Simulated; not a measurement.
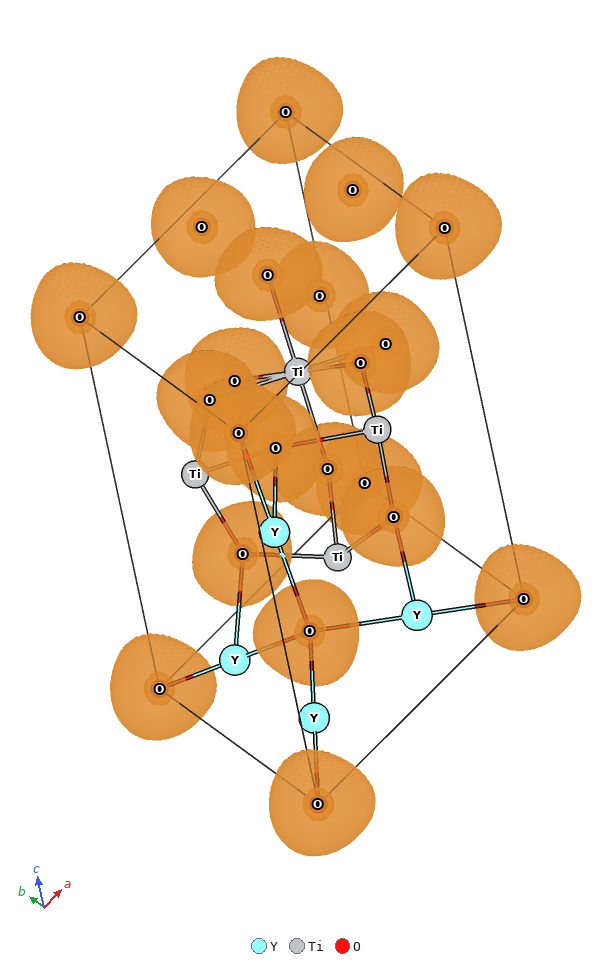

The picture shows: Y2Ti2O7. Isosurface of the electron localisation function at 0.6 (orange), seen slightly off an axis. Core shells and regions of very low density are left out. Sticks mark near contacts.

Space group Fd-3m; changed on purpose from its base cell (volume × 0.94, shape and atoms relaxed); computed pressure about 14 GPa in this cell; computed without spin polarisation.

Computed with an electronic-structure code, DFT PBEsol, scalar-relativistic, plane waves, PAW.

In a PAW calculation such maps are meaningful between the atoms, not at the nuclei.

```
CELL_PARAMETERS angstrom
0.00000 4.92059 4.92059
4.92059 0.00000 4.92059
4.92059 4.92059 0.00000
ATOMIC_POSITIONS crystal
Y 0.12500 0.12500 0.12500
Y 0.62500 0.12500 0.12500
Y 0.12500 0.12500 0.62500
Y 0.12500 0.62500 0.12500
Ti 0.62500 0.62500 0.62500
Ti 0.12500 0.62500 0.62500
Ti 0.62500 0.62500 0.12500
Ti 0.62500 0.12500 0.62500
O 0.54292 0.95708 0.95708
O 0.70708 0.29292 0.70708
O 0.95708 0.54292 0.54292
O 0.29292 0.70708 0.29292
O 0.95708 0.54292 0.95708
O 0.70708 0.70708 0.29292
O 0.54292 0.95708 0.54292
O 0.29292 0.29292 0.70708
O 0.70708 0.29292 0.29292
O 0.95708 0.95708 0.54292
O 0.29292 0.70708 0.70708
O 0.54292 0.54292 0.95708
O 0.00000 0.00000 0.00000
O 0.25000 0.25000 0.25000
```

Q: Identify the bonds, lone pairs and shells in this picture.

A: The ELF exceeds this value in 14 regions wrapped around O (the valence shell of each), counted in one cell of 22 atoms. Any copies at cell faces, edges or corners count once. Profiles from the grid: Ti–O (1.92 Å): the ELF peaks at about 0.85 in the valence shell of O, 0.6 Å from its nucleus, and is about 0.25 at the midpoint: no shared electron pair shows on this line. Y–O (2.13 Å): the ELF peaks at about 0.80 in the valence shell of O, 0.6 Å from its nucleus, and drops to about 0.15 between the two atoms (a largely ionic contact).

Cost: the PBEsol relaxation behind this (22 atoms in its input) needed 37 s (wall time) on 4 threads of Intel Xeon at 2.5 GHz (Skylake/Cascade Lake), with a peak memory of 1 GiB. Command: `dft run input.yaml --threads 4 --pin off --max-ram 10240MiB --backend cpu --events-out ev --progress --plain --runs-dir out`. The host was shared, so the time is rough. The program was a development build.
